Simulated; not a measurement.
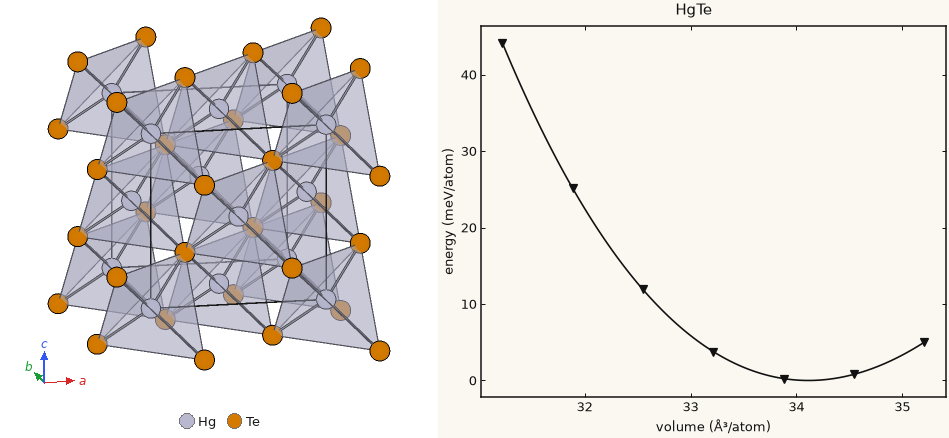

The figure shows the energy against volume for HgTe, space group F-43m (No. 216). The conventional cell is drawn beside the plot.

Structure:
```cif
data_structure
_symmetry_space_group_name_H-M 'P 1'
_symmetry_Int_Tables_number 1
_cell_length_a 4.5460
_cell_length_b 4.5460
_cell_length_c 4.5460
_cell_angle_alpha 60.000
_cell_angle_beta 60.000
_cell_angle_gamma 60.000
_cell_volume 66.43
loop_
_atom_site_label
_atom_site_type_symbol
_atom_site_fract_x
_atom_site_fract_y
_atom_site_fract_z
_atom_site_occupancy
Hg1 Hg 0.00000 0.00000 0.00000 1
Te1 Te 0.75000 0.75000 0.75000 1
```

Calculation: plane-wave DFT, no spin polarisation; energies at scaled volumes of the given cell, shape and fractions fixed, counted from the fit's minimum, third-order Birch-Murnaghan fit. Level: r2SCAN50.

```csv
setting,value
k mesh,4×4×4
occupations,Fermi–Dirac
smearing width,0.05 eV
potentials,built-in PAW
wave cutoff,500 eV
density cutoff,2000 eV
```

This calculation gives: equilibrium volume 34.11 Å³/atom and bulk modulus 48.6 GPa.

Now the level changes from r2SCAN50 to r2SCAN0. Predict the effect.

The equilibrium volume rises from 34.11 to 34.82 Å³/atom (+2.1 %) and the bulk modulus falls from 48.6 to 44.4 GPa (−8.6 %).

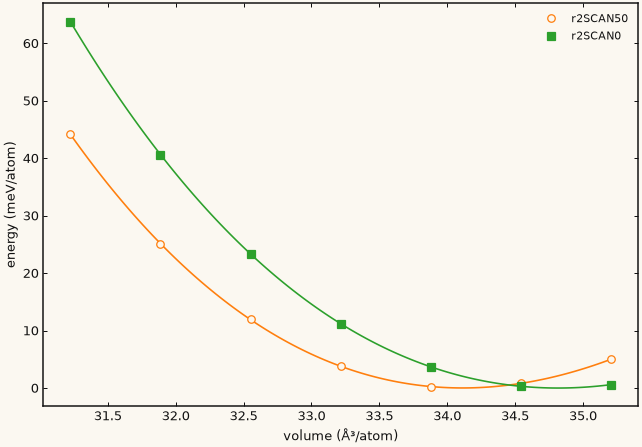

The two results together.

For both, limits of the calculation: coarse k mesh; spin-orbit coupling left out, heavy elements.

V0 and the bulk modulus come from third-order Birch–Murnaghan fits.

Wall times with 2 atoms in the input: r2SCAN50 single point (7 runs), 17 to 20 s each; r2SCAN0 single point (7 runs), 25 to 32 s each; r2SCAN50 equation of state, 2.1 min; r2SCAN0 equation of state, 3.2 min. They ran on 2 threads of Intel Xeon 6975P-C (Granite Rapids) or Intel Xeon Platinum 8259CL (Skylake/Cascade Lake). Each time covers all that its run computed. The hosts were shared, and the program was a development build.
